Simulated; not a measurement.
## Single-point calculation of BP

System: BP (slab, 10 atoms in the cell).
Method: DFT PBE, scalar-relativistic, plane waves, PAW, no spin polarisation.

The structure derives from an entry of the Crystallography Open Database. It belongs to a series of runs on one base structure; here: (1 1 1) slab cut from the bulk. Figures and captions count atoms from 1; the log counts them from 0 in places.

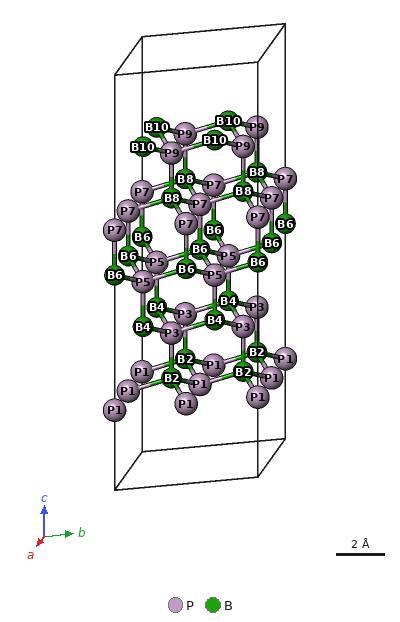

Fig. 1: The input geometry (ball-and-stick view of the 2 × 2 repeat of the cell, with the vacuum cut short, seen slightly off an axis; atoms are numbered from 1 in the order of the input). An atom can appear more than once, as a periodic image. Near neighbours in the periodic cell (some may lie outside the picture): P has 3 B at 1.97 Å; B has 4 P at 1.97 Å; P has 4 B at 1.97 Å; B has 3 P at 1.97 Å.

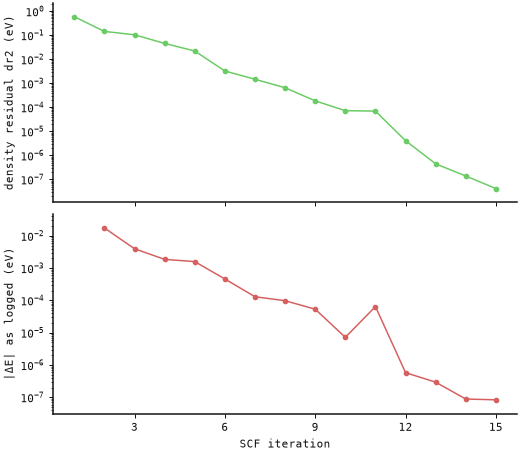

Fig. 2: Convergence of the self-consistent field: density residual dr2 and size of the energy change against the SCF iteration. The residual falls at every step.

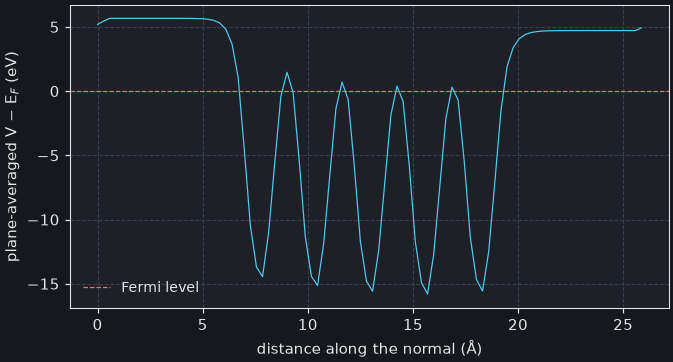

Fig. 3: Plane average of the electrostatic potential energy of an electron across the cell, from the Fermi level. The vacuum level lies 4.72 eV above the Fermi level on the upper side and 5.67 eV on the lower.

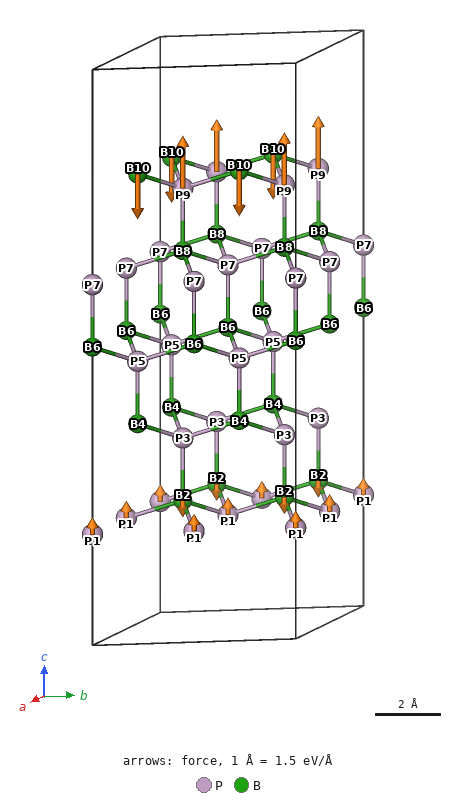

Fig. 4: Forces on the atoms as orange arrows (ball-and-stick view of the 2 × 2 repeat of the cell, with the vacuum cut short, seen slightly off an axis; atoms are numbered from 1 in the order of the input); the smallest are left out. The largest act on P9 (2.50 eV/Å); B10 (2.15 eV/Å); P1 (0.83 eV/Å); B2 (0.81 eV/Å). The geometry is not a stationary point of this energy.

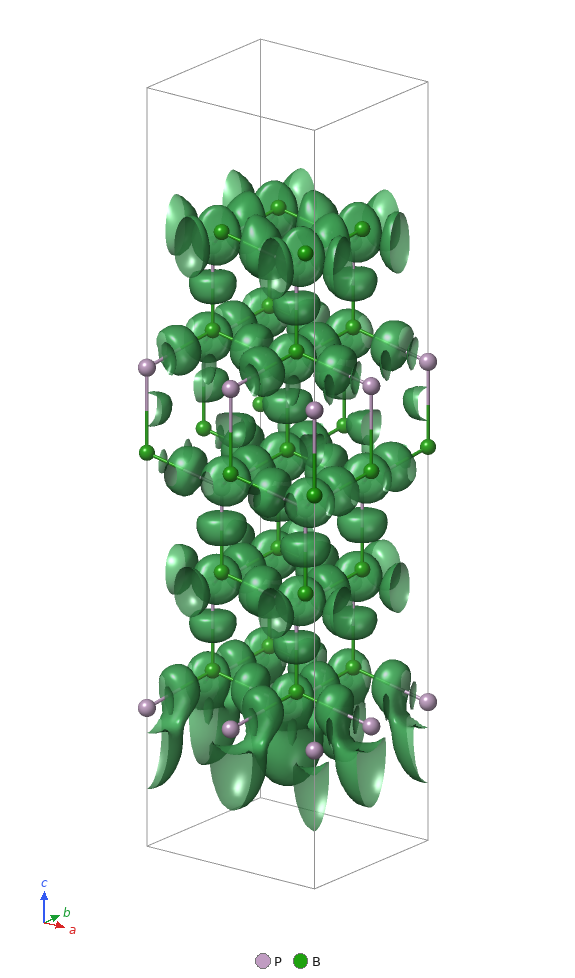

Fig. 5: Isosurface of the ELF at 0.8 (green), seen slightly off an axis. Core shells and regions of very low density are left out. Sticks mark near contacts. Along the contacts the grid gives the following. The fields are those of the smooth PAW valence density.

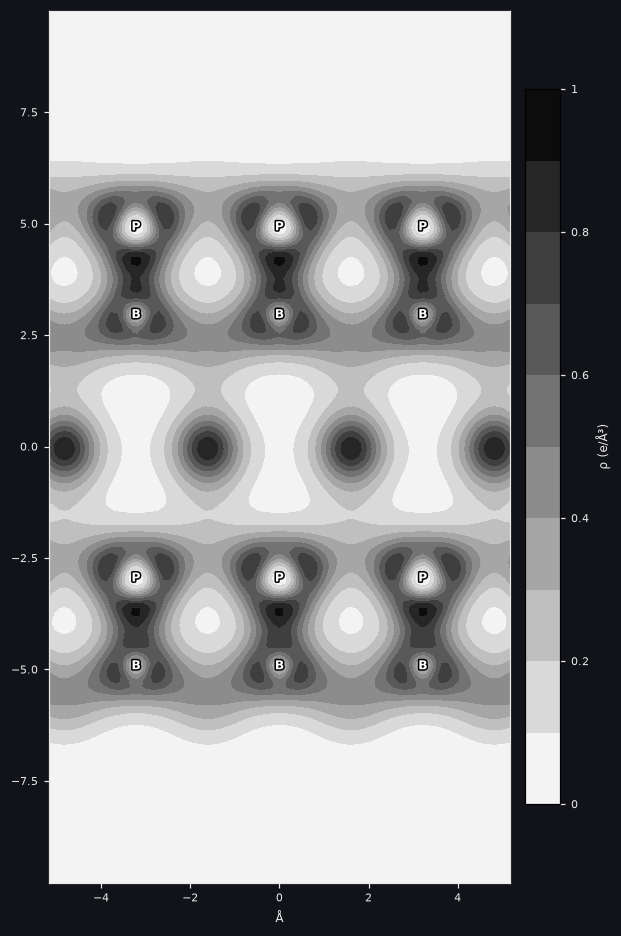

Fig. 6: Valence pseudo-density on the (010) plane of the calculation cell, a cut from vacuum to vacuum. Atoms in the plane: B and P. B–P (1.97 Å): ρ at the midpoint is about 0.84 e/Å³. The density dies away to nearly zero in the vacuum.

The input that produced these results follows, with the program's output.

Input:
```yaml
crystal:
  lattice:
    - [3.2161364111, 0.0, 0.0]
    - [-1.6080682055, 2.785255834, 0.0]
    - [0.0, 0.0, 26.1603486296]
  atoms:
    - { symbol: P, position: [0.0, 0.0, 0.286693427] }
    - { symbol: B, position: [0.3333333333, 0.6666666667, 0.3117883179] }
    - { symbol: P, position: [0.3333333333, 0.6666666667, 0.3870729908] }
    - { symbol: B, position: [0.6666666667, 0.3333333333, 0.4121678817] }
    - { symbol: P, position: [0.6666666667, 0.3333333333, 0.4874525545] }
    - { symbol: B, position: [0.0, 0.0, 0.5125474455] }
    - { symbol: P, position: [0.0, 0.0, 0.5878321183] }
    - { symbol: B, position: [0.3333333333, 0.6666666667, 0.6129270092] }
    - { symbol: P, position: [0.3333333333, 0.6666666667, 0.6882116821] }
    - { symbol: B, position: [0.6666666667, 0.3333333333, 0.713306573] }
basis:
  ecutwfc: 420
kpoints:
  mp_grid: { grid: [9, 9, 1] }
hamiltonian:
  xc: pbe
scf:
  occupations: { method: gaussian, width: 0.05 }
output:
  forces: true
  stress: true
  eigenvalues: true
  write_density: true
  write_potential: true
  elf: true
  volumetric_format: npy
efield:
  axis: 3
  dipole_correction: true
  ramp_width: 0.04
```

Launched with:
```bash
dft run input.yaml --threads 1 --pin off --max-ram 2560MiB --backend cpu --events-out ev --progress --plain --runs-dir out
```

The program's output:
```
Engine: dft, x86_64-unknown-linux-gnu
Pseudopotentials: kind: paw
Pseudopotential: P, paw, valence charge 5, recommended cutoff 420 eV (normal), P.paw
Pseudopotential: B, paw, valence charge 3, recommended cutoff 420 eV (normal), B.paw
Functional definition: PBE
  parameter kappa = 0.804
  parameter beta = 0.06672455060314922
  exchange = pbe_x(kappa = kappa, mu = beta*pi^2/3)
  correlation = pbe_c(beta = beta)
Crystal: 10 atoms, lattice volume = 234.338 Å³
Basis set: ecut = 420 eV, 4647 PW (Γ), exchange–correlation on 48×48×360 points (8 copies of the dense FFT grid, shifted against one another)
Bands: 30, of which v1, the nominal top of the filled ones, is band 20 counted from 1 (19 counted from 0)
Symmetry: 6 space group operations
Space group: P3m1 (ITA 156), of the structure as read, at distance tolerance 6.2e-5 Å
k-points: 12 of 81 (time reversal used)
Non-local potential: P, projectors of the file, l = 0: 2, l = 1: 2, l = 2: 2
Non-local potential: B, projectors of the file, l = 0: 2, l = 1: 2, l = 2: 1
PAW form: soft (Blöchl's): semilocal exchange-correlation on the pseudo side does not see the compensation charge
PAW one-centre angular grid: P, 110 points (default); XC on 64 Gauss nodes
PAW one-centre angular grid: B, 110 points (default); XC on 64 Gauss nodes
Initial density: superposition of atomic densities (neutral atoms: chi_scale 0, normalization atom), corrected by the library's trained network
Initial wavefunctions: pseudopotential atomic-orbital guess
Functional: x = pbe(κ = 0.804, μ = 0.2195149727645171), c = pbe(β = 0.06672455060314922)
SCF iter   1: F=—  HF=-4559.038237 eV  |F-HF|=—  |Δ(HF+E_count)|=         —  Δρ=4.34e-3  dr2=5.93e-1  ethr=1.77e-3  p=0.072 e·Å  D=5.58e-2 V/Å  ΔV_dip=-1.46 eV  dr2_dipole=4.56e-1  V_vac-E_F(+/−)=4.71/6.17 eV  ⟨swp⟩=8.5  Hψ=2380  notcnv=0  defer=18
efield: sawtooth ramp at fractional position 0.9800 (placed from the atoms, in the widest stretch of the axis that holds none; the zero of the levels goes with the place), width 0.0400; the density the first Hamiltonian is built on has a dipole p = 0.072 e·Å; the dipole correction subtracts the counter field D = 5.58e-2 V/Å, which shifts the + side's vacuum level by -1.46 eV against the − side's; the planar-averaged density in the ramp window peaks in size at 1.0e-4 e/Å³
preconditioner: auto → LDOS  [metal: Δε(μ)=0.032 eV  Ē_g=10.165 eV  σ=0.050 eV  W_gap=0.35  n_scr=16 (ndim 8)  ℏωp=15.3 eV  f_vac=0.435  D(μ)=14.88/eV (n_scr^D=154)  β→1.0]
SCF iter   2: F=—  HF=-4559.020752 eV  |F-HF|=—  |Δ(HF+E_count)|=   1.75e-2  Δρ=2.11e-3  dr2=1.45e-1  ethr=1.48e-3  p=0.064 e·Å  D=4.94e-2 V/Å  ΔV_dip=-1.29 eV  dr2_dipole=7.49e-2  V_vac-E_F(+/−)=4.68/5.97 eV  ⟨swp⟩=1.2  Hψ=458  notcnv=0  defer=36
SCF iter   3: F=—  HF=-4559.016785 eV  |F-HF|=—  |Δ(HF+E_count)|=   3.97e-3  Δρ=1.92e-3  dr2=1.05e-1  ethr=3.61e-4  p=0.053 e·Å  D=4.11e-2 V/Å  ΔV_dip=-1.07 eV  dr2_dipole=4.61e-2  V_vac-E_F(+/−)=4.74/5.82 eV  ⟨swp⟩=1.9  Hψ=354  notcnv=0  defer=43
SCF iter   4: F=—  HF=-4559.014921 eV  |F-HF|=—  |Δ(HF+E_count)|=   1.86e-3  Δρ=1.26e-3  dr2=4.59e-2  ethr=2.62e-4  p=0.051 e·Å  D=3.92e-2 V/Å  ΔV_dip=-1.02 eV  dr2_dipole=1.34e-2  V_vac-E_F(+/−)=4.75/5.78 eV  ⟨swp⟩=1.0  Hψ=313  notcnv=0  defer=47
SCF iter   5: F=—  HF=-4559.013329 eV  |F-HF|=—  |Δ(HF+E_count)|=   1.59e-3  Δρ=8.99e-4  dr2=2.22e-2  ethr=1.15e-4  p=0.045 e·Å  D=3.48e-2 V/Å  ΔV_dip=-0.91 eV  dr2_dipole=1.22e-2  V_vac-E_F(+/−)=4.78/5.69 eV  ⟨swp⟩=1.0  Hψ=313  notcnv=0  defer=47
SCF iter   6: F=—  HF=-4559.012867 eV  |F-HF|=—  |Δ(HF+E_count)|=   4.61e-4  Δρ=4.75e-4  dr2=3.27e-3  ethr=5.56e-5  p=0.043 e·Å  D=3.35e-2 V/Å  ΔV_dip=-0.88 eV  dr2_dipole=8.01e-6  V_vac-E_F(+/−)=4.78/5.66 eV  ⟨swp⟩=1.0  Hψ=313  notcnv=0  defer=47
SCF iter   7: F=—  HF=-4559.012737 eV  |F-HF|=—  |Δ(HF+E_count)|=   1.30e-4  Δρ=3.74e-4  dr2=1.48e-3  ethr=8.17e-6  p=0.043 e·Å  D=3.35e-2 V/Å  ΔV_dip=-0.88 eV  dr2_dipole=1.84e-4  V_vac-E_F(+/−)=4.77/5.65 eV  ⟨swp⟩=1.7  Hψ=330  notcnv=0  defer=47
SCF iter   8: F=—  HF=-4559.012640 eV  |F-HF|=—  |Δ(HF+E_count)|=   9.78e-5  Δρ=2.38e-4  dr2=6.54e-4  ethr=3.71e-6  p=0.046 e·Å  D=3.55e-2 V/Å  ΔV_dip=-0.93 eV  dr2_dipole=3.54e-7  V_vac-E_F(+/−)=4.74/5.67 eV  ⟨swp⟩=1.9  Hψ=351  notcnv=0  defer=47
SCF iter   9: F=—  HF=-4559.012586 eV  |F-HF|=—  |Δ(HF+E_count)|=   5.35e-5  Δρ=1.17e-4  dr2=1.87e-4  ethr=1.63e-6  p=0.048 e·Å  D=3.67e-2 V/Å  ΔV_dip=-0.96 eV  dr2_dipole=5.51e-5  V_vac-E_F(+/−)=4.72/5.68 eV  ⟨swp⟩=2.0  Hψ=396  notcnv=0  defer=47
SCF iter  10: F=—  HF=-4559.012579 eV  |F-HF|=—  |Δ(HF+E_count)|=   7.20e-6  Δρ=7.08e-5  dr2=7.28e-5  ethr=4.67e-7  p=0.048 e·Å  D=3.67e-2 V/Å  ΔV_dip=-0.96 eV  dr2_dipole=4.81e-5  V_vac-E_F(+/−)=4.71/5.67 eV  ⟨swp⟩=2.3  Hψ=442  notcnv=0  defer=47
SCF iter  11: F=—  HF=-4559.012514 eV  |F-HF|=—  |Δ(HF+E_count)|=   6.47e-5  Δρ=4.99e-5  dr2=7.00e-5  ethr=1.82e-7  p=0.047 e·Å  D=3.66e-2 V/Å  ΔV_dip=-0.96 eV  dr2_dipole=5.45e-5  V_vac-E_F(+/−)=4.71/5.67 eV  ⟨swp⟩=1.0  Hψ=360  notcnv=0  defer=47
SCF iter  12: F=—  HF=-4559.012514 eV  |F-HF|=—  |Δ(HF+E_count)|=   5.80e-7  Δρ=2.22e-5  dr2=4.11e-6  ethr=1.75e-7  p=0.047 e·Å  D=3.65e-2 V/Å  ΔV_dip=-0.96 eV  dr2_dipole=1.60e-6  V_vac-E_F(+/−)=4.71/5.67 eV  ⟨swp⟩=1.1  Hψ=314  notcnv=0  defer=47
SCF iter  13: F=—  HF=-4559.012513 eV  |F-HF|=—  |Δ(HF+E_count)|=   2.95e-7  Δρ=8.19e-6  dr2=4.47e-7  ethr=1.03e-8  p=0.047 e·Å  D=3.64e-2 V/Å  ΔV_dip=-0.95 eV  dr2_dipole=1.89e-7  V_vac-E_F(+/−)=4.72/5.67 eV  ⟨swp⟩=2.2  Hψ=535  notcnv=0  defer=47
SCF iter  14: F=—  HF=-4559.012513 eV  |F-HF|=—  |Δ(HF+E_count)|=   8.86e-8  Δρ=5.80e-6  dr2=1.39e-7  ethr=1.12e-9  p=0.047 e·Å  D=3.64e-2 V/Å  ΔV_dip=-0.95 eV  dr2_dipole=2.54e-9  V_vac-E_F(+/−)=4.72/5.67 eV  ⟨swp⟩=1.3  Hψ=318  notcnv=0  defer=47
SCF iter  15: F=-4559.012514 eV  HF=-4559.012514 eV  |F-HF|=4.93e-8  |Δ(HF+E_count)|=   8.40e-8  Δρ=3.47e-6  dr2=4.18e-8  ethr=2.50e-10  p=0.047 e·Å  D=3.64e-2 V/Å  ΔV_dip=-0.95 eV  dr2_dipole=1.72e-10  V_vac-E_F(+/−)=4.72/5.67 eV  ⟨swp⟩=20.5  Hψ=3436  notcnv=0
SCF 1 converged in 15 iterations: F = -4559.012514 eV  dr2 = 4.18e-8
  greatest PAW one-centre occupation: 0.793 electrons in one spin orbital (limit 2), on the P atom at site 0 (counted from 0), in its partial waves of l = 0
WARN: The output density's exchange-correlation potential varies sharply where the density is thin. Do not read a vacuum level from v_tot or v_xc, or from such a field of the output density. On a cell that repeats whose density bears no net charge and no dipole along the vacuum's axis use v_es (v_loc + v_h of the components); under efield.dipole_correction with no amplitude use v_es + v_field, which holds any external_charges[].barrier, or the levels of the report's work_function block, which leave it out; under a non-zero efield.amplitude the vacuum is tilted and has no level; on a cell that repeats and bears such a dipole with no correction it is tilted too, and efield.dipole_correction with no amplitude gives each side of its ramp a level where efield: is served; in a cell that repeats whose density bears a net charge (total_charge, or a fill off its count) it is curved and has none; of a slab under crystal.periodic whose density bears no net charge use v_es, which has a level on each side, short of where the two are joined; of another it falls or rises all the way out and has none; of a slab beside external_charges read slab_vacuum_level instead, which it has where they leave it neutral. The grid or the basis barely resolves most such structure, and the values can differ between equally converged runs; as a rule a tighter scf.convergence.dr2_threshold does not remove it. Where the density itself ripples (under the LDA too) a higher basis.ecutwfc lessens it. The files hold the spikes' plane waves up to the density's cutoff. Files: v_tot_of_output_density and the like, and their columns of v_z.tsv (output.write_potential); v_xc_of_output_density and the like, and their columns of v_comp_z.tsv (output.write_potential_components). Measured: with its Gaussian average of σ = 0.25 Å subtracted twice, the exchange-correlation potential is over 0.1 eV at 2 of the grid points where the equally averaged density (valence and model cores) is under 1e-3 e/Å³, and 0.289 eV at the most among them, at an averaged density of 8.1e-8 e/Å³. The input density's (outcome.potential() and, of a run that writes arrays, v_tot and v_xc) is over 0.1 eV, so measured, at 380 points of its own thin density, 0.341 eV at the most. See output.write_potential in the manual, Limitations
SCF converged after 15 iterations
Free energy (F): -4559.012514 eV
Harris-Foulkes:  -4559.012514 eV  (|F-HF|=4.93e-8)
Internal energy: -4558.994334 eV  (E = F + TS)
E sigma→0 (E₀):  -4559.003424 eV
Entropy (-TS):   -0.018180 eV (-1.818 meV/atom)
Fermi energy:    2.081628 eV
Dipole field:    D = 0.036365 V/Å  (p = 0.047094 e·Å, saw-weighted, corrected)
Work function:   Φ+ = 4.7170 eV   Φ− = 5.6683 eV
Levels:          The Fermi level and band energies are counted from a zero that moves with the ramp; work functions are not
--- Per-component energies (eV) ---
  E_band       = -172.174138
  E_kinetic    = 598.552921
  E_local      = -18105.873741  (includes V_loc(G=0)·N_el)
  E_nonlocal   = 225.837475
  E_hartree    = 8828.202881
  E_xc         = -469.594009
  E_vxc        = -496.395135  (∫ρ·V_xc dr)
  E_paw        = -3239.536517  (= ΣΔE_a)
  E_vpaw       = -50.829746  (= ΣTr[D̂ρ^β])
  E_aug_tail   = 0.000003  (compensation charges beyond the density's cutoff)
  E_efield     = 0.000856  (sawtooth field / dipole correction)
  E_vefield    = 0.121080  (∫n·V_field dr)
  E_ewald      = 7603.415798
  E_smearing   = -0.018180  (= −TS)
  E_closure    = 0.000000  (closes the sum)
  Σ components = -4559.012514   (vs F -4559.012514, Δ=0.00e0)
--- Forces (eV/Å), atoms counted from 1 ---
  atom   1  P      0.00000000    -0.00000000     0.82539376
  atom   2  B      0.00000000     0.00000000    -0.80668060
  atom   3  P      0.00000000     0.00000000     0.07758552
  atom   4  B     -0.00000000     0.00000000    -0.10895954
  atom   5  P     -0.00000000    -0.00000000     0.02385565
  atom   6  B     -0.00000000     0.00000000    -0.08512708
  atom   7  P      0.00000000    -0.00000000     0.20369363
  atom   8  B     -0.00000000     0.00000000    -0.47060701
  atom   9  P      0.00000000    -0.00000000     2.49553988
  atom  10  B      0.00000000     0.00000000    -2.15482619
  max |Σ_I F_I| component: 1.32e-4 eV/Å
--- Stress (GPa, compression-positive) ---
       -0.790725       0.000000       0.000000
        0.000000      -0.790725      -0.000000
        0.000000      -0.000000      -0.893797
  P = ⅓ Tr σ = -0.8251 GPa (-8.251 kbar)
--- Band table (eV; the first three rows and the last of 12) ---
  k-point 0: bands = ["-13.5482", "-12.8594", "-12.0405", "-11.1668", "-10.1248", "-6.5142", "-4.7618", "-2.7293", "-0.5139", "0.0057", "0.0057", "0.5042", "0.5042", "1.0390", "1.0390", "1.4288", "1.4288", "1.9239", "2.1548", "2.1548", "2.7003", "5.3545", "5.4322", "5.4322", "5.5369", "5.9347", "6.2008", "6.2008", "6.2982", "6.4512"]
  k-point 1: bands = ["-13.3526", "-12.6659", "-11.8501", "-10.9813", "-9.9386", "-6.3593", "-4.6261", "-2.6326", "-1.1812", "-0.6825", "-0.4555", "-0.4436", "-0.0054", "0.1089", "0.4083", "0.6959", "1.1413", "1.1492", "1.8663", "2.0502", "2.6007", "4.9867", "5.5079", "5.8299", "5.8753", "6.0673", "6.4742", "6.6373", "6.7946", "6.9082"]
  k-point 2: bands = ["-12.7741", "-12.0950", "-11.2912", "-10.4425", "-9.3949", "-5.9654", "-4.3842", "-3.3093", "-2.8752", "-2.2675", "-2.0404", "-1.4568", "-1.2356", "-0.8327", "-0.6432", "-0.2050", "-0.0080", "0.4996", "1.2304", "2.0396", "2.2892", "4.1815", "4.8186", "5.5253", "5.9129", "6.6247", "6.6298", "7.0668", "7.1993", "7.5088"]
  k-point 11: bands = ["-9.4565", "-9.2556", "-9.2540", "-8.8190", "-7.2356", "-6.2760", "-6.2587", "-6.2508", "-5.8664", "-5.1422", "-4.2190", "-4.2142", "-4.0470", "-3.6331", "-2.9898", "-1.9368", "-1.8027", "-1.4906", "-1.0993", "1.6407", "2.1062", "5.1324", "5.1800", "5.3184", "6.8957", "6.9419", "7.1758", "8.9937", "9.1628", "9.1650"]
```

Results in brief:

- outcome: converged
- electrons treated: 40
- free energy: −4559.0125 eV
- work function, top face: 4.72 eV
- work function, bottom face: 5.67 eV
- Fermi energy: 2.082 eV
- gap on the k-point mesh: none (metallic)
- work function (upper face): 4.72 eV
- largest force (length of the vector): 2.496 eV/Å
- hardware: 1 thread of Intel Xeon (Granite Rapids), 192 GiB of memory available, shared host
- wall time: 6.9 s
- peak memory: 0.45 GiB

Notes:

The program warns: the exchange-correlation potential is rough where the density is thin.
